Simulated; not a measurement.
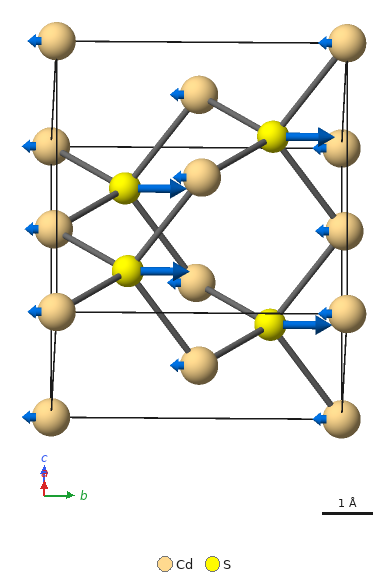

The lowest optical mode of solid CdS, space group F-43m (No. 216), at the zone centre. Displacements are drawn as blue arrows; their common scale and sign are arbitrary. Style: ball-and-stick. Shown: the conventional cell (4 times the calculation's cell), from a free direction. Lengths and directions refer to the drawn axes.

Theory: DFT PBE, scalar-relativistic, plane waves, PAW. Settings: plane-wave cutoff 420 eV; k-point mesh 8 × 8 × 8; occupations fixed; no spin polarisation.

Frequencies are those without the non-analytic (LO–TO) term.

Question: Is this crystal at a minimum with respect to the drawn distortion?

Answer: Yes: this softest mode has a real frequency, and so have all others here. That speaks for this wave vector alone: the rest of the zone isn't judged here. This is the T₂ mode (triply degenerate; one member of the set is drawn) at 26.8 meV, the only optical level, infrared- and Raman-active by symmetry. The S sublattice moves against the Cd sublattice, along b; the kinetic energy is shared as S 78 %, Cd 22 %. Its infrared intensity is 14 (D/Å)²/amu for the set. The value is the transverse one; the longitudinal partner lies at 277 cm⁻¹.

Time and hardware: the PBE phonon run behind this took 5.4 min on one thread of Intel Xeon Platinum 8488C (Sapphire Rapids), with a peak memory of 1.2 GiB. Command: `dft run input.yaml --threads 1 --pin off --max-ram 2560MiB --backend cpu --events-out ev --progress --plain --runs-dir out`. The host was shared, so the time is rough. The program was a development build.
